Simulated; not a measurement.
Geometry optimisation.

```
crystal:
  lattice:
    - [3.6758468805, 0.0, 0.0]
    - [-1.8379234402, 3.1833767789, 0.0]
    - [0.0, 0.0, 12.33894862]
  atoms:
    - { symbol: Sn, position: [0.33333333, 0.66666667, 0.62501007] }
    - { symbol: Sn, position: [0.66666667, 0.33333333, 0.12501007] }
    - { symbol: S, position: [0.66666667, 0.33333333, 0.74340412] }
    - { symbol: S, position: [0.33333333, 0.66666667, 0.24340412] }
    - { symbol: S, position: [0.0, 0.0, 0.00658781] }
    - { symbol: S, position: [0.0, 0.0, 0.50658781] }
kpoints:
  mp_grid: { grid: [9, 9, 4] }
hamiltonian:
  xc: revpbe
  dispersion: d3bj
scf:
  occupations: { method: gaussian, width: 0.02 }
  n_extra_bands: 1
output:
  forces: true
  eigenvalues: true
  stress: true
relax:
  adjacent_minimum: "off"
  f_tol: 0.005
  max_steps: 80
  cell: { stress_tol: 0.05 }
```

Command:
```bash
dft run input.yaml --threads 1 --pin off --max-ram 3072MiB --backend cpu --events-out ev --progress --plain --runs-dir out
```

Question: How does the optimisation go?

Answer: The optimisation met its thresholds at geometry 6, counting the start as the first. The energy fell by about 22 meV/atom from the first step to the last. Step 2 went uphill and was rejected by the line search. The largest force component goes from about 0.27 eV/Å at the start to 4 × 10⁻³ eV/Å at the end, with a peak of 0.6 eV/Å at step 2. The volume shrinks from 24.1 to 21.8 Å³ per atom (−9 %), overshooting to 21.6 at step 2, as the pressure goes from −0.73 GPa to about 0 GPa.

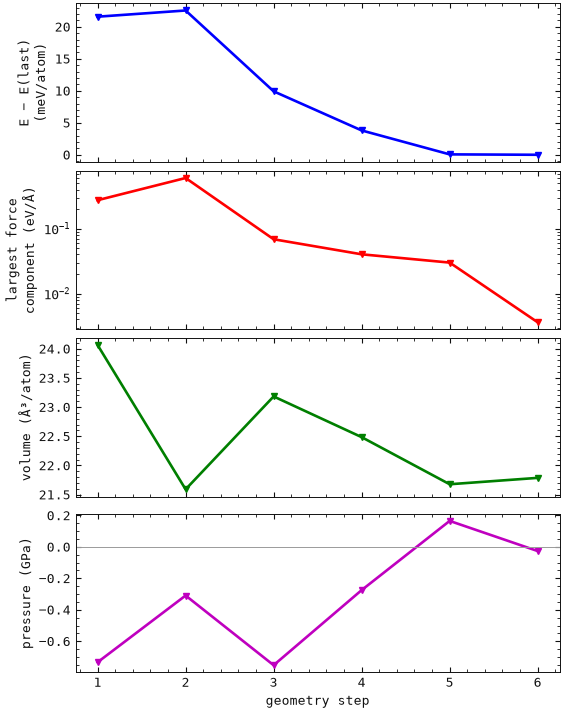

History of the run, step by step. Atoms and cell relax. A closing SCF on a freshly chosen basis isn't drawn.
